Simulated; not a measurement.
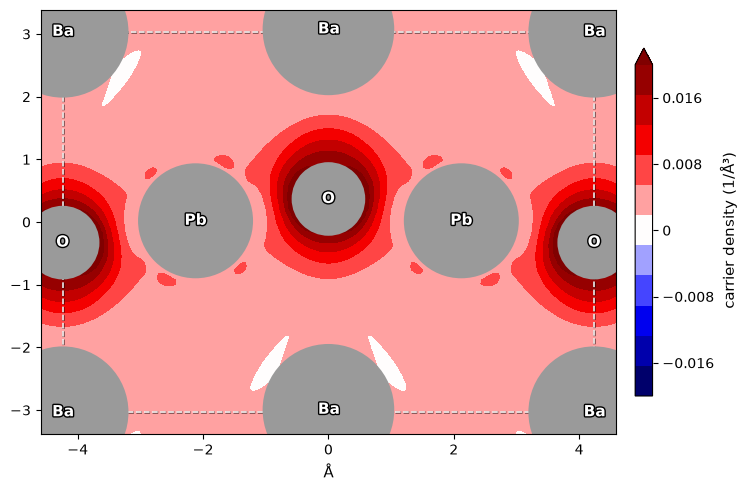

Figure 1: BaPbO$_{3}$. Where the hole sits when 1 electron is taken from the 10-atom cell of the calculation (uniform compensating background, atoms fixed); the change of density for each carrier, counted positive where the carrier is: a map on the (101̄) plane of the conventional cell, with grey discs over the atomic cores. Cores are masked to 1.0 Å (Ba), 0.9 Å (Pb) and 0.6 Å (O).

Space group C2/m; the calculation finds a residual pressure of about 7 GPa at this fixed cell.

These are results of DFT PBE, scalar-relativistic, plane waves, PAW, not measurements.

Core electrons are frozen (PAW), so the fields are smoothed inside the atomic spheres.

Q: Where does the doped charge go?

A: Summed over atomic cells sized by the Bader volumes, the hole divides as O about 70 %, Ba about 20 % and Pb about 10 %; the most favoured element is O, which fills 55 % of the volume. Over the whole cell, outside the cores, it is densest at the edge of the masked core of O. The counter-flow of charge adds up to under 0.1 e for each carrier. These are shares of the net change, screening included; the states that take the carrier can be more concentrated. This is very heavy doping, far beyond the dilute limit.

Run times: 98 s (hole) and 99 s (base cell), on 2 threads of Arm Neoverse N1, with other jobs on the host.
